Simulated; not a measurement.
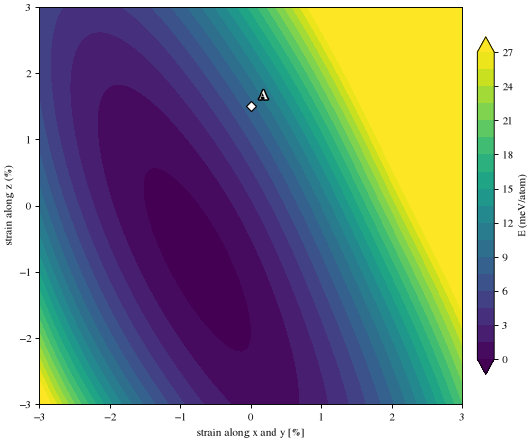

Ag (Fm-3m, No. 225; 1 atom in the cell). The cell is strained homogeneously, by one strain along x and y and another along z, with fractional coordinates fixed (x, y and z along the cube axes). Coordinates scanned: (1) strain along x and y; (2) strain along z. The grid has 5 × 5 points. Points are written as (first, second). Energies: meV/atom, counted from the lowest grid point. The reference cell is the one listed in the database, not relaxed at this level. Level of theory: DFT PBEsol, scalar-relativistic, plane waves, PAW. Settings: cutoff 420 eV, k-mesh 20×20×20, gaussian smearing 0.15 eV, no spin polarisation.

The picture shows filled contours, one colour for all values above the top of the scale, the point A. Between grid points the surface is interpolated.

Is A at rest? If not, where is it pushed?

Answer. A, at (0.0 %, 1.5 %), is not a stationary point. The computed force is 8.4 meV/atom for each 1 % towards smaller values of strain along x and y and 4.8 meV/atom for each 1 % towards smaller values of strain along z.
